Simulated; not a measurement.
SnAs (interface cell)

```cif
data_structure
_symmetry_space_group_name_H-M 'P 1'
_symmetry_Int_Tables_number 1
_cell_length_a 4.1030
_cell_length_b 4.1030
_cell_length_c 40.7184
_cell_angle_alpha 90.000
_cell_angle_beta 90.000
_cell_angle_gamma 120.000
_cell_volume 593.63
loop_
_atom_site_label
_atom_site_type_symbol
_atom_site_fract_x
_atom_site_fract_y
_atom_site_fract_z
_atom_site_occupancy
Sn1 Sn 0.00000 0.00000 0.00000 1
As1 As 0.00000 0.00000 0.12710 1
Sn2 Sn 0.33333 0.66667 0.08441 1
As2 As 0.66667 0.33333 0.04456 1
Sn3 Sn 0.66667 0.33333 0.16730 1
As3 As 0.33333 0.66667 0.20914 1
Sn4 Sn 0.00000 0.00000 0.25000 1
As4 As 0.00000 0.00000 0.37290 1
Sn5 Sn 0.33333 0.66667 0.33270 1
As5 As 0.66667 0.33333 0.29086 1
Sn6 Sn 0.66667 0.33333 0.41559 1
As6 As 0.33333 0.66667 0.45544 1
As7 As 0.00000 0.00000 0.87290 1
Sn7 Sn 0.33333 0.66667 0.91559 1
As8 As 0.66667 0.33333 0.95544 1
Sn8 Sn 0.66667 0.33333 0.83270 1
As9 As 0.33333 0.66667 0.79086 1
Sn9 Sn 0.00000 0.00000 0.75000 1
As10 As 0.00000 0.00000 0.62710 1
Sn10 Sn 0.33333 0.66667 0.66730 1
As11 As 0.66667 0.33333 0.70914 1
Sn11 Sn 0.66667 0.33333 0.58441 1
As12 As 0.33333 0.66667 0.54456 1
Sn12 Sn 0.00000 0.00000 0.50000 1
```

The calculation used an electronic-structure code, DFT PBE, scalar-relativistic, plane waves, PAW.

In a PAW calculation such maps are meaningful between the atoms, not at the nuclei.

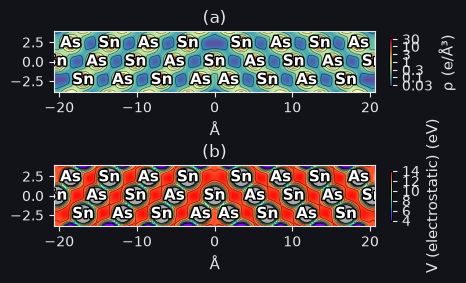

Figure 1. (a) valence electron density; (b) electrostatic potential energy of an electron on the (110) plane of the calculation cell. Grey discs cover the atomic cores in the potential map.

Question: Read the bonding off the picture.

Answer: Atoms in the plane: Sn and As. Sn–As (2.88 Å): the density is about 0.29 e/Å³ at the midpoint. Sn–As (2.94 Å): ρ at the midpoint is about 0.26 e/Å³. Sn–As (2.98 Å): the density is about 0.24 e/Å³ at the midpoint. Between the atoms the lowest density in this plane is 0.02 e/Å³. Outside the cores the potential energy rises away from the atoms and is highest about 2.5 Å from the nearest atoms; its zero is arbitrary.

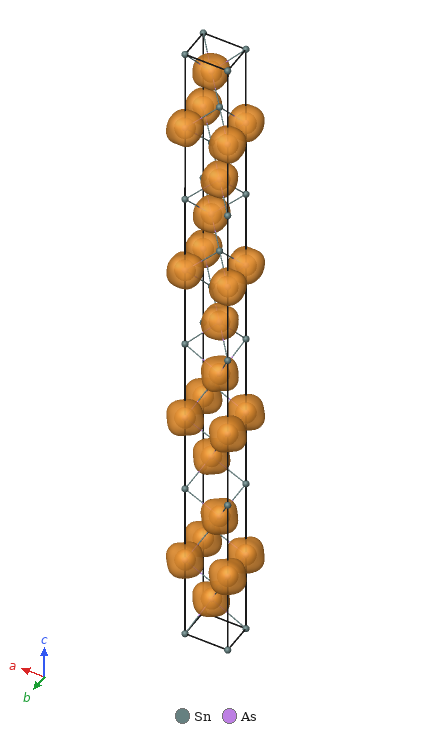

Figure 2. Isosurface of the ELF at 0.6 (orange), seen at an oblique angle. Only the valence region is drawn (cores and ρ < 0.01 e/Å³ removed). Sticks mark near contacts.

Question: Where are the electrons localised?

Answer: The surface consists of twelve regions wrapped around As (the valence shell of each), counted in one cell of 24 atoms. Any copies at cell faces, edges or corners count once. Along the contacts the grid gives the following. Sn–As (2.87 Å): the ELF is about 0.55 at the midpoint. Sn–As (2.92 Å): the ELF is about 0.50 at the midpoint.

Question: Does the calculation make it a metal, or give it a gap?

Answer: It has no gap at the Fermi level at this level of theory.

Cost: the PBE cell relaxation behind this (24 atoms in its input) took 17 min of wall time on 2 threads of Arm Neoverse V1, with a peak memory of 2.6 GiB. Command: `dft run input.yaml --threads 2 --pin off --max-ram 5120MiB --backend cpu --events-out ev --progress --plain --runs-dir out`. The host was shared with other jobs. The program was a development build.
